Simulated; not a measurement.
# ZnO: single-point calculation

ZnO (P6₃mc, 4 atoms in the cell), computed with DFT r2SCAN, scalar-relativistic, plane waves, PAW, no spin polarisation.

The structure derives from an entry of the Crystallography Open Database. It belongs to a series of runs on one base structure; here: strain +0.025 along x and y, +0.025 along z, atoms carried along. Figures and captions count atoms from 1; the log counts them from 0 in places.

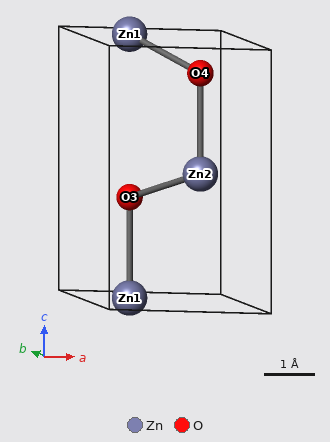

**Figure 1.** The structure (ball-and-stick view of the cell of the calculation, seen slightly off an axis; atoms are numbered from 1 in the order of the input). An atom can appear more than once, as a periodic image. Near neighbours in the periodic cell (some may lie outside the picture): Zn has 4 O at 2.02 to 2.04 Å; O has 4 Zn at 2.02 to 2.04 Å.

**Results in brief**

| quantity | value |
| --- | --- |
| outcome | converged |
| space group (tolerance 0.01 Å) | P6₃mc (186) |
| electrons treated | 36 |
| free energy | −7789.7148 eV |
| Fermi energy | 6.346 eV |
| gap on the k-point mesh | 1.12 eV |
| pressure | −10.22 GPa |
| largest force (length of the vector) | 0.031 eV/Å |
| hardware | 1 thread of Intel Xeon @ 2.50GHz (Skylake/Cascade Lake), 32 GiB of memory available, shared host |
| wall time | 22 s |
| peak memory | 0.56 GiB |

**Remarks**

The cell is under a tension of 10.2 GPa at this level, so it is not at its volume of zero pressure.

**Input file**
```yaml
crystal:
  lattice:
    - [3.330633692, 0.0, 0.0]
    - [-1.665316846, 2.884413388, 0.0]
    - [0.0, 0.0, 5.333895]
  atoms:
    - { symbol: Zn, position: [0.3333333333, 0.6666666667, 0.0] }
    - { symbol: Zn, position: [0.6666666667, 0.3333333333, 0.5] }
    - { symbol: O, position: [0.3333333333, 0.6666666667, 0.3821] }
    - { symbol: O, position: [0.6666666667, 0.3333333333, 0.8821] }
basis:
  ecutwfc: 500
kpoints:
  mp_grid: { grid: [12, 12, 6] }
hamiltonian:
  xc: r2scan
scf:
  occupations: { method: gaussian, width: 0.05 }
output:
  forces: true
  stress: true
  eigenvalues: true
  write_density: true
  write_potential: true
  elf: true
  volumetric_format: npy
```

Run as:
```bash
dft run input.yaml --threads 1 --pin off --max-ram 2560MiB --backend cpu --events-out ev --progress --plain --runs-dir out
```

**What the program printed**
```
Engine: dft, x86_64-unknown-linux-gnu
Pseudopotentials: kind: paw
Pseudopotential: Zn, paw, valence charge 12, recommended cutoff 500 eV (meta_gga), Zn.paw
Pseudopotential: O, paw, valence charge 6, recommended cutoff 500 eV (meta_gga), O.paw
Functional definition: r2SCAN
  parameter k0 = 0.174
  parameter k1 = 0.065
  parameter a1 = 4.9479
  exchange = r2scan_x(k0 = k0, k1 = k1, a1 = a1)
  correlation = r2scan_c
Crystal: 4 atoms, lattice volume = 51.242 Å³
Basis set: ecut = 500 eV, 1291 PW (Γ), exchange–correlation on 100×100×160 points (64 copies of the dense FFT grid, shifted against one another)
Bands: 22, of which v1, the nominal top of the filled ones, is band 18 counted from 1 (17 counted from 0)
Symmetry: 12 space group operations
Space group: P63mc (ITA 186), of the structure as read, at distance tolerance 3.7e-5 Å
k-points: 76 of 864 (time reversal used)
Non-local potential: Zn, projectors of the file, l = 0: 2, l = 1: 2, l = 2: 3, l = 3: 1
Non-local potential: O, projectors of the file, l = 0: 2, l = 1: 2, l = 2: 1
PAW form: soft (Blöchl's): semilocal exchange-correlation on the pseudo side does not see the compensation charge
PAW frozen core: Zn, regenerated for the run's functional (the file was generated under x = pbe(κ = 0.804, μ = 0.2195149727645171), c = pbe(β = 0.06672455060314922))
PAW frozen core: O, regenerated for the run's functional (the file was generated under x = pbe(κ = 0.804, μ = 0.2195149727645171), c = pbe(β = 0.06672455060314922))
PAW one-centre angular grid: Zn, 590 points (default); XC on 261 of its mesh's 2673 points in the sphere
PAW one-centre angular grid: O, 302 points (default); XC on 160 Gauss nodes
Initial density: superposition of atomic densities (neutral atoms: chi_scale 0, normalization atom), corrected by the library's trained network
Initial wavefunctions: pseudopotential atomic-orbital guess
Functional: x = r2scan, c = r2scan; τ floored in thin density (d = 2e-4 eV/Å³)
SCF iter   1: F=—  HF=-7789.702832 eV  |F-HF|=—  |Δ(HF+E_count)|=         —  Δρ=1.94e-2  dr2=9.36e-2  dr2_τ=8.09e-2  ethr=1.77e-3  ⟨swp⟩=5.7  Hψ=7424  notcnv=0
preconditioner: auto → Resta (q_TF=auto, 2.572 Å⁻¹)  ε∞=6.6  [insulator: Δε(μ)=1.254 eV  Ē_g=13.151 eV  σ=0.050 eV  W_gap=1.00  n_scr=22 (ndim 8)  ℏωp=31.1 eV  f_vac=0.050  D(μ)=0.00/eV (n_scr^D=0)  ε∞_Penn≈6.6]
SCF iter   2: F=—  HF=-7789.718316 eV  |F-HF|=—  |Δ(HF+E_count)|=   1.55e-2  Δρ=4.68e-3  dr2=8.82e-3  dr2_τ=6.71e-4  ethr=2.60e-4  ⟨swp⟩=2.5  Hψ=3859  notcnv=0
SCF iter   3: F=—  HF=-7789.715871 eV  |F-HF|=—  |Δ(HF+E_count)|=   2.44e-3  Δρ=4.55e-3  dr2=5.17e-3  dr2_τ=2.11e-4  ethr=2.45e-5  ⟨swp⟩=2.0  Hψ=3192  notcnv=0
SCF iter   4: F=—  HF=-7789.714744 eV  |F-HF|=—  |Δ(HF+E_count)|=   1.13e-3  Δρ=4.94e-4  dr2=1.23e-4  dr2_τ=3.30e-5  ethr=1.44e-5  ⟨swp⟩=2.0  Hψ=2811  notcnv=0
SCF iter   5: F=—  HF=-7789.714810 eV  |F-HF|=—  |Δ(HF+E_count)|=   6.54e-5  Δρ=2.97e-4  dr2=2.50e-5  dr2_τ=2.52e-6  ethr=3.41e-7  ⟨swp⟩=2.6  Hψ=3140  notcnv=0
SCF iter   6: F=—  HF=-7789.714835 eV  |F-HF|=—  |Δ(HF+E_count)|=   2.59e-5  Δρ=6.81e-5  dr2=3.29e-6  dr2_τ=1.01e-7  ethr=6.94e-8  ⟨swp⟩=2.0  Hψ=3040  notcnv=0
SCF iter   7: F=—  HF=-7789.714836 eV  |F-HF|=—  |Δ(HF+E_count)|=   2.28e-7  Δρ=1.79e-5  dr2=1.25e-7  dr2_τ=1.20e-8  ethr=9.13e-9  ⟨swp⟩=2.3  Hψ=2809  notcnv=0
SCF iter   8: F=-7789.714836 eV  HF=-7789.714836 eV  |F-HF|=3.37e-8  |Δ(HF+E_count)|=   4.90e-8  Δρ=8.89e-6  dr2=4.63e-8  dr2_τ=2.89e-9  ethr=2.78e-10  ⟨swp⟩=8.7  Hψ=11895  notcnv=0
SCF 1 converged in 8 iterations: F = -7789.714836 eV  dr2 = 4.63e-8
  greatest PAW one-centre occupation: 0.987 electrons in one spin orbital (limit 2), on the Zn atom at site 1 (counted from 0), in its partial waves of l = 2
SCF converged after 8 iterations
Free energy (F): -7789.714836 eV
Harris-Foulkes:  -7789.714836 eV  (|F-HF|=3.37e-8)
Internal energy: -7789.714836 eV  (E = F + TS)
E sigma→0 (E₀):  -7789.714836 eV
Fermi energy:    6.346321 eV
--- Per-component energies (eV) ---
  E_band       = 16.235467
  E_kinetic    = 608.398107
  E_local      = -4128.283798  (includes V_loc(G=0)·N_el)
  E_nonlocal   = 1342.233921
  E_hartree    = 1699.382152
  E_xc         = -390.898807
  E_vxc        = -313.296661  (∫ρ·V_xc dr)
  E_paw        = -4029.456932  (= ΣΔE_a)
  E_vpaw       = -910.707986  (= ΣTr[D̂ρ^β])
  E_aug_tail   = 0.002012  (compensation charges beyond the density's cutoff)
  E_vtau       = 19.134096  (kinetic-family band-sum trace: ∫τ·v_τ [+ j·A + Jᵃ·Aᵃ] dr)
  E_ewald      = -2890.662371
  E_core_change = -0.429119  (= ΣΔE_core)
  E_smearing   = -0.000000  (= −TS)
  E_closure    = 0.000000  (closes the sum)
  Σ components = -7789.714836   (vs F -7789.714836, Δ=0.00e0)
--- Forces (eV/Å), atoms counted from 1 ---
  atom   1  Zn     0.00000000    -0.00000000     0.03062396
  atom   2  Zn     0.00000000     0.00000000     0.03062396
  atom   3  O      0.00000000     0.00000000    -0.03059230
  atom   4  O      0.00000000    -0.00000000    -0.03059230
  max |Σ_I F_I| component: 6.33e-5 eV/Å
--- Stress (GPa, compression-positive) ---
      -10.393009       0.000000       0.000000
        0.000000     -10.393009      -0.000000
        0.000000       0.000000      -9.882390
  P = ⅓ Tr σ = -10.2228 GPa (-102.228 kbar)
--- Band table (eV; the first three rows and the last of 76) ---
  k-point 0: bands = ["-12.7019", "-12.1109", "0.2919", "0.2919", "0.3650", "0.4646", "0.4646", "0.6965", "1.3155", "1.3155", "1.4883", "1.4883", "1.7603", "5.0690", "5.0690", "5.7163", "5.7859", "5.7859", "6.9052", "11.3263", "14.3667", "19.0668"]
  k-point 1: bands = ["-12.6638", "-12.1520", "0.2983", "0.2983", "0.3299", "0.4473", "0.4473", "0.5175", "1.3313", "1.3313", "1.4816", "1.4816", "2.1136", "5.1183", "5.1183", "5.2098", "5.7394", "5.7394", "7.4981", "11.0840", "14.5885", "19.0711"]
  k-point 2: bands = ["-12.5588", "-12.2633", "0.2567", "0.3008", "0.3194", "0.3194", "0.4047", "0.4047", "1.3716", "1.3716", "1.4590", "1.4590", "2.8188", "4.4215", "5.2523", "5.2523", "5.6110", "5.6110", "8.4973", "10.4348", "15.2359", "17.7403"]
  k-point 75: bands = ["-12.0061", "-12.0061", "0.4017", "0.4017", "0.5603", "0.5603", "1.0061", "1.0061", "1.3298", "1.3298", "1.7485", "1.7485", "2.2238", "2.2238", "3.2734", "3.2734", "4.6850", "4.6850", "14.0937", "14.0937", "14.1858", "14.1858"]
```

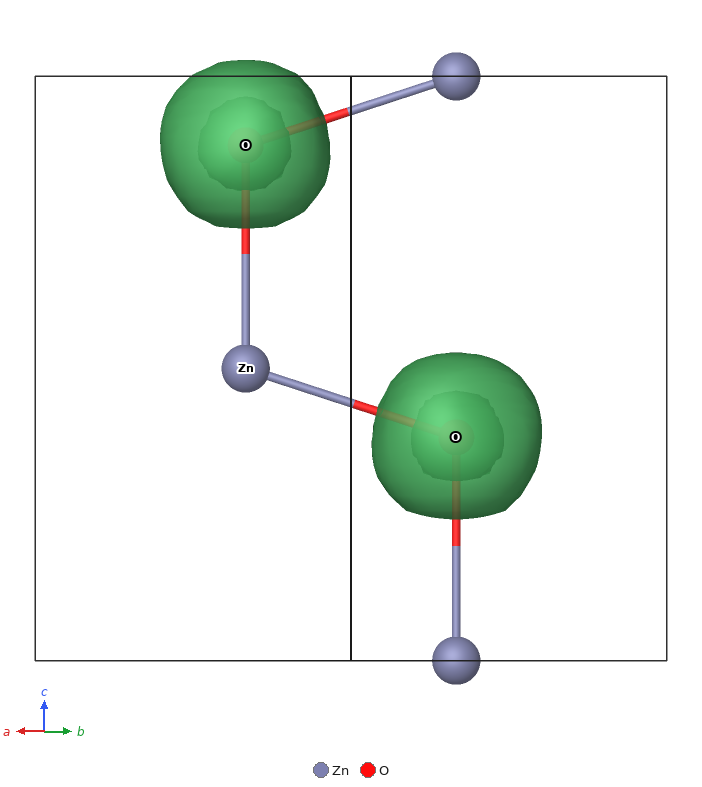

**Figure 2.** Isosurface of the electron localisation function at 0.75 (green), seen along [110]. Only the valence region is drawn (cores and ρ < 0.01 e/Å³ removed). Sticks mark near contacts. The outline is the cell set on symmetry axes. Values along some short contacts: Zn–O (2.02 Å): the ELF is about 0.25 at the midpoint. In a PAW calculation such maps are meaningful between the atoms, not at the nuclei.

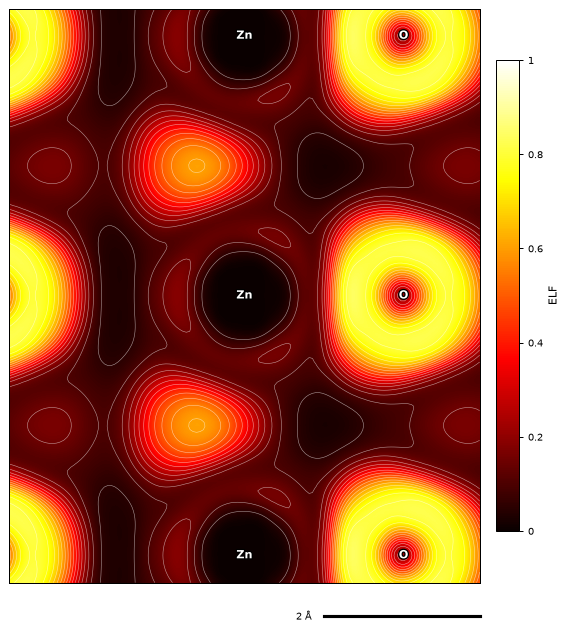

**Figure 3.** ELF on the (11̄0) plane of the conventional cell. Atoms in the plane: Zn and O. Zn–O (2.04 Å): the ELF is about 0.25 at the midpoint.

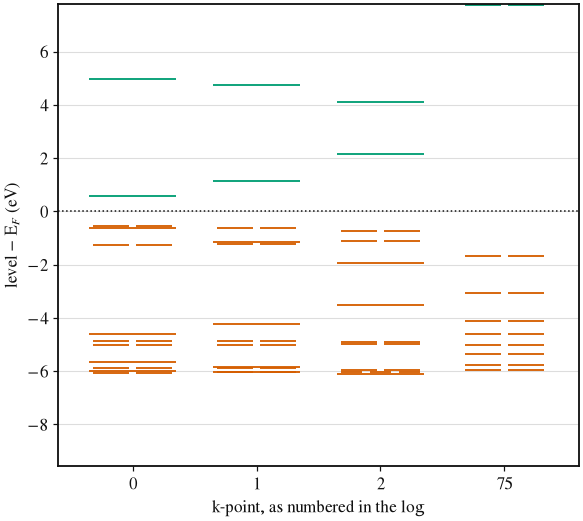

**Figure 4.** Kohn–Sham levels near the Fermi level (dotted) at the few k-points that the log prints; levels within 0.02 eV of each other stand side by side. Among these points the highest filled and lowest empty levels are 1.12 eV apart, which is the gap on the mesh.
